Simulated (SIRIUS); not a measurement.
**Energy of KTaO₃ along an even scaling of the cell**

System: KTaO₃ (Pm-3m, 5 atoms in the cell).
Method: Kohn-Sham DFT of a periodic cell, PBEsol, dojo-sr-pbesol-0.4.1-standard, no spin polarisation (SIRIUS 7.12.0).

The 7 runs differ only in the geometry, by an even scaling of the cell at fixed fractional positions. The structure derives from an entry of the Crystallography Open Database.

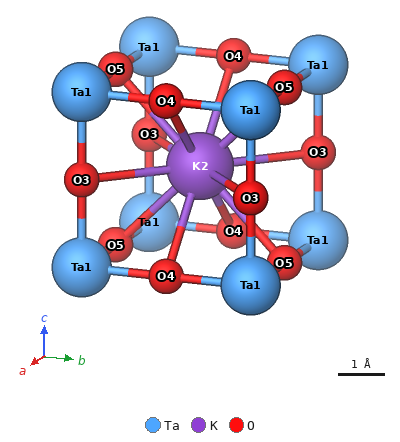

Figure 1. The structure of run 4 (ball-and-stick view of the cell of the calculation, seen slightly off an axis; atoms are numbered from 1 in the order of the input).

## Input of run 4
```
{
  "control": {
    "processing_unit": "cpu",
    "verbosity": 2,
    "num_bands_to_print": 29,
    "print_forces": true,
    "print_stress": true
  },
  "parameters": {
    "electronic_structure_method": "pseudopotential",
    "xc_functionals": ["XC_GGA_X_PBE_SOL", "XC_GGA_C_PBE_SOL"],
    "gk_cutoff": 9.2,
    "pw_cutoff": 18.4,
    "ngridk": [7, 7, 7],
    "shiftk": [0, 0, 0],
    "smearing": "fermi_dirac",
    "smearing_width": 0.0018374661,
    "num_bands": 29,
    "num_mag_dims": 0,
    "num_dft_iter": 100,
    "energy_tol": 1e-08,
    "density_tol": 1e-06
  },
  "iterative_solver": {
    "type": "davidson",
    "min_tolerance": 1e-10
  },
  "mixer": {
    "type": "anderson",
    "beta": 0.7,
    "max_history": 8
  },
  "settings": {
    "tol_ne": 1e-10,
    "pseudo_grid_cutoff": 6.5
  },
  "unit_cell": {
    "lattice_vectors": [
      [7.536794702845, 0.0, 0.0],
      [0.0, 7.536794702845, 0.0],
      [0.0, 0.0, 7.536794702845]
    ],
    "atom_coordinate_units": "lattice",
    "atom_types": ["Ta", "K", "O"],
    "atom_files": {
      "K": "K.json",
      "Ta": "Ta.json",
      "O": "O.json"
    },
    "atoms": {
      "Ta": [
        [0.0, 0.0, 0.0]
      ],
      "K": [
        [0.5, 0.5, 0.5]
      ],
      "O": [
        [0.0, 0.0, 0.5],
        [0.0, 0.5, 0.0],
        [0.5, 0.0, 0.0]
      ]
    }
  }
}
```

Command:
```bash
upf_to_json K.upf
upf_to_json Ta.upf
upf_to_json O.upf
OMP_NUM_THREADS=1 sirius.scf --input=sirius.json --output=out.json --task=0
```

Lattice vectors (Å) and fractional positions of run 4:
```
   3.988300    0.000000    0.000000
   0.000000    3.988300    0.000000
   0.000000    0.000000    3.988300
Ta  0.000000  0.000000  0.000000
K   0.500000  0.500000  0.500000
O   0.000000  0.000000  0.500000
O   0.000000  0.500000  0.000000
O   0.500000  0.000000  0.000000
```

Run 6 differs from it as follows:
```diff
-      [7.536794702845, 0.0, 0.0],
-      [0.0, 7.536794702845, 0.0],
-      [0.0, 0.0, 7.536794702845]
+      [7.635974427933, 0.0, 0.0],
+      [0.0, 7.635974427933, 0.0],
+      [0.0, 0.0, 7.635974427933]
```

## Results, with one run withheld

```tsv
run	volume per atom (Å³)	free energy per atom, from the lowest run given (meV)	pressure (GPa)	gap on the mesh (eV)
1	11.927	23.33	12.21	2.34
2	12.180	8.09	7.06	2.30
3	12.434	0.58	2.45	2.25
4	12.688	0.00	−1.69	2.21
5	12.942	5.62	−5.39	2.16
6	13.196	?	?	?
7	13.449	32.92	−11.67	2.07
```

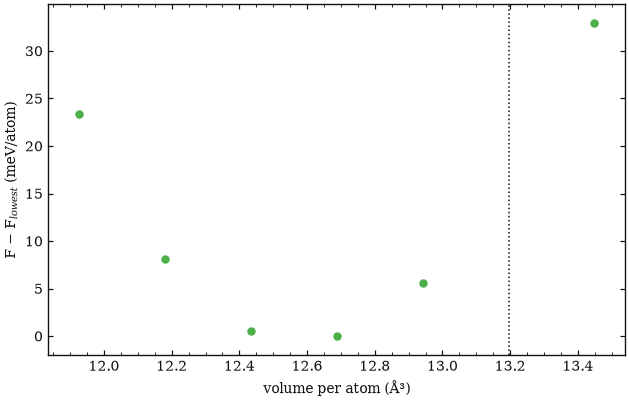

Figure 2. Free energy per atom of the runs given; the dotted line marks run 6.

What should run 6 give?

A cubic polynomial in V^(−2/3) (the Birch–Murnaghan form), fitted to the 6 runs given, misses them by at most 0.01 meV per atom. With x = V^(−2/3) − 0.18481 Å⁻², it reads F = −0.55994 − 44.778 x + 5.2528e+05 x² + 7.5234e+05 x³ (meV per atom). At run 6 it gives 16.82 meV per atom, and the run itself gives 16.78. The slope of the fit gives a pressure −dF/dV of −8.69 GPa there, and the run prints −8.71 GPa. The fit has its minimum at 12.582 Å³ per atom, where V d²F/dV² gives 203 GPa: the bulk modulus at this level, since symmetry fixes the shape and the positions. The gap on the mesh goes, without turning, from 2.34 eV in run 1 to 2.07 eV in run 7; run 6 has 2.12 eV. These are gaps of this functional on this mesh, which can miss the band edges; they aren't the measured gap.

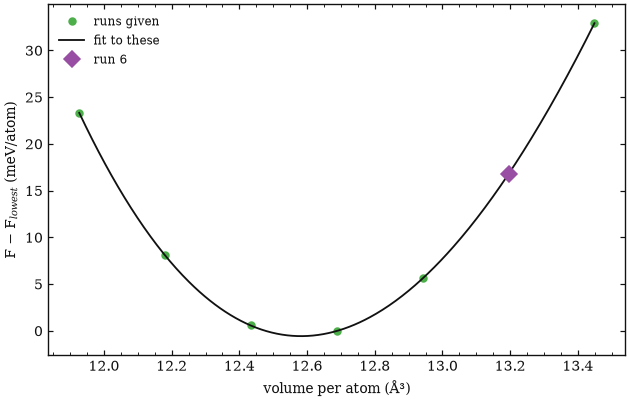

Figure 3. The fit and the withheld run.

## Some lines of the output (run 6)
```
[...]
[find] Efermi                         :       0.33611730
[find] Total energy                   :    -144.79224960 (Ha),    -289.58449919 (Ry)
[find] Free energy (E-TS)             :    -144.79224960 (Ha),    -289.58449919 (Ry)
[find] band gap (eV)                  :       2.11648199
[find] Efermi                         :       0.33621971
[find] band gap (eV)                  :       2.11649790
[find] Total energy                   :    -144.79224960 (Ha),    -289.58449920 (Ry)
[find] Free energy (E-TS)             :    -144.79224960 (Ha),    -289.58449920 (Ry)
[find] band gap (eV)                  :       2.11652103
[find] Efermi                         :       0.33622015
[find] band gap (eV)                  :       2.11651097
[find] Efermi                         :       0.33622004
[find] band gap (eV)                  :       2.11650786
[find] Efermi                         :       0.33622005
```

Notes: Spin–orbit coupling is left out, which matters for Ta.

Timing: 7 timed runs behind this (PBEsol single point; inputs of 5 atoms) took 80 s to 2 min of wall time each (median 95 s), on one thread of Intel Xeon Platinum 8375C (Ice Lake). The hosts were shared with other jobs.
